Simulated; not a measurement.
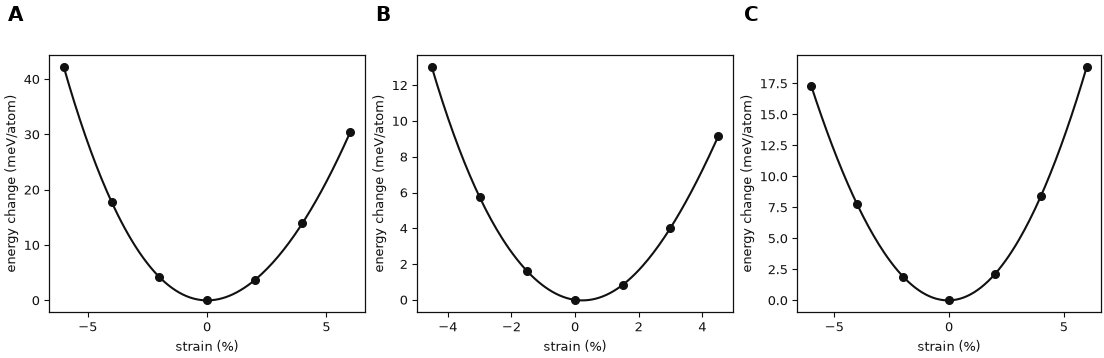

Each panel shows the energy change against strain for one of these solids: CoSi₂, Fm-3m (No. 225), 12.8 Å³/atom, strain kind uniaxial c; GaSb, F-43m (No. 216), 30.0 Å³/atom, strain kind uniaxial c; Sr, P6_3/mmc (No. 194), 55.0 Å³/atom, strain kind biaxial ab.

Method: energy, stress and cell of a relaxed crystal along a series of strains, atoms and what the cell freedom names relaxed within the symmetry; stress is positive in compression; plane waves with PAW datasets, Γ-centred k mesh; energies extrapolated to zero smearing. Level: PBE, no spin polarisation.

**Which panel belongs to which solid?**

A is Sr (energy change from 0.00 meV/atom to 42.20 meV/atom); B is CoSi₂ (energy change from 0.00 meV/atom to 13.02 meV/atom); C is GaSb (energy change from 0.00 meV/atom to 18.83 meV/atom).

For CoSi₂, limits of the calculation: given cell holds a small stress on this mesh; no spin polarisation, a magnetic state may lie lower.

For GaSb, limits of the calculation: a crossing between the sampled k points may be missed; the gap is small or closes, and spin-orbit coupling could change it.

Wall-clock times with 4 to 6 atoms in the input: PBE single point (3 runs), 12 to 52 s each; PBE cell relaxation (18 runs), 94 s to 4.7 min each. They ran on one thread of various AMD EPYC, Arm Neoverse and Intel Xeon processors. Each time covers all that its run computed. The hosts were shared, and the program was a development build.
